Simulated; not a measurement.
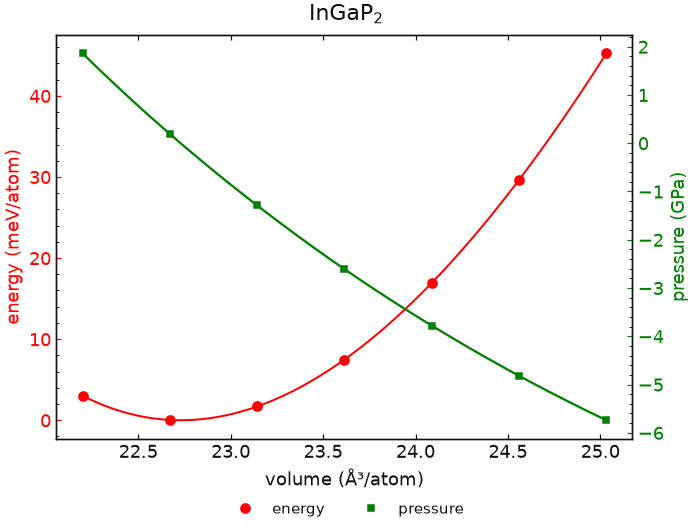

The plot gives the computed energy and pressure against volume for InGaP₂, space group R3m (No. 160).

Starting cell:
```cif
data_structure
_symmetry_space_group_name_H-M 'P 1'
_symmetry_Int_Tables_number 1
_cell_length_a 7.0353
_cell_length_b 7.0353
_cell_length_c 7.0353
_cell_angle_alpha 33.497
_cell_angle_beta 33.497
_cell_angle_gamma 33.497
_cell_volume 94.46
loop_
_atom_site_label
_atom_site_type_symbol
_atom_site_fract_x
_atom_site_fract_y
_atom_site_fract_z
_atom_site_occupancy
In1 In 0.49975 0.49975 0.49975 1
Ga1 Ga 0.99978 0.99978 0.99978 1
P1 P 0.37004 0.37004 0.37004 1
P2 P 0.88043 0.88043 0.88043 1
```

Method: plane-wave DFT, no spin polarisation; energies at scaled volumes of the given cell, shape and fractions fixed, counted from the fit's minimum, third-order Birch-Murnaghan fit. Level: PBEsol.

k mesh 8×8×8; occupations Fermi–Dirac; smearing width 0.05 eV; potentials built-in PAW; wave cutoff 420 eV; density cutoff 1680 eV.

**How stiff is the solid, and where is its volume at rest?**

A third-order Birch–Murnaghan fit gives V0 = 22.73 Å³/atom, B0 = 74.6 GPa and B′ = 4.7.

**How does the pressure vary with volume?**

It falls from 1.86 GPa at volume 22.20 Å³/atom to −5.74 GPa at 25.03 Å³/atom, and changes sign near 22.73 Å³/atom.

Note: the atomic fractions, and in a volume scan the shape, are frozen while scaling, which makes layered, chain and framework solids too stiff.

The computed values:

```tsv
volume (Å³/atom)	energy (meV/atom)	pressure (GPa)
22.20	3.02	1.86
22.67	0.04	0.19
23.14	1.70	-1.29
23.62	7.48	-2.61
24.09	16.93	-3.78
24.56	29.64	-4.82
25.03	45.23	-5.74
```

Cost: a run of the PBEsol equation of state behind this (4 atoms in its input) needed 59 s (wall time) on one thread of Intel Xeon at 2.3 GHz. The host was shared, and the program was a development build.
